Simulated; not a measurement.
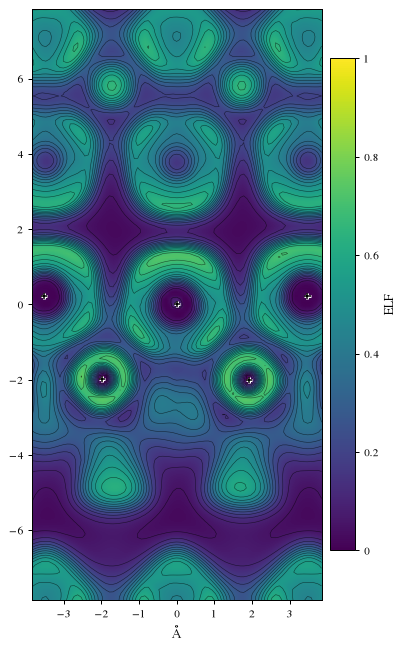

The electron localisation function on a plane through atoms (crosses mark nuclei in the plane).

Level of theory: DFT PBE+D3(BJ), scalar-relativistic, plane waves, PAW.

Candidates:
A. C, a = 2.47 Å, b = 4.27 Å, c = 6.80 Å, α = 90.00°, β = 90.00°, γ = 90.00°. Space group Fmmm; a cell that goes back to a database of computed crystals (as listed there, or changed since), not necessarily the ambient phase.
B. C10O (slab), a = 2.47 Å, b = 2.46 Å, c = 32.60 Å, α = 90.00°, β = 90.00°, γ = 120.01°. 
C. BTe16W8 (cell with a defect), a = 7.00 Å, b = 7.00 Å, c = 13.74 Å, α = 90.00°, β = 90.00°, γ = 120.00°. Spin-polarised.

Which candidate gave the map?

Candidate C: BTe16W8 on the (011) plane of the calculation cell, which holds Te and W. Te–W (2.71 Å): the ELF is about 0.50 at the midpoint. Te–W (2.78 Å): the ELF peaks at about 0.65 between the atoms.

Time and hardware: 3 timed runs behind this (inputs of 4 to 25 atoms) needed 14 s to 7.5 min of wall time each, on 1 to 4 threads of AMD EPYC 9R45 (Zen 5) or Arm Neoverse V1. The hosts were shared, so the times are rough. The program was a development build.
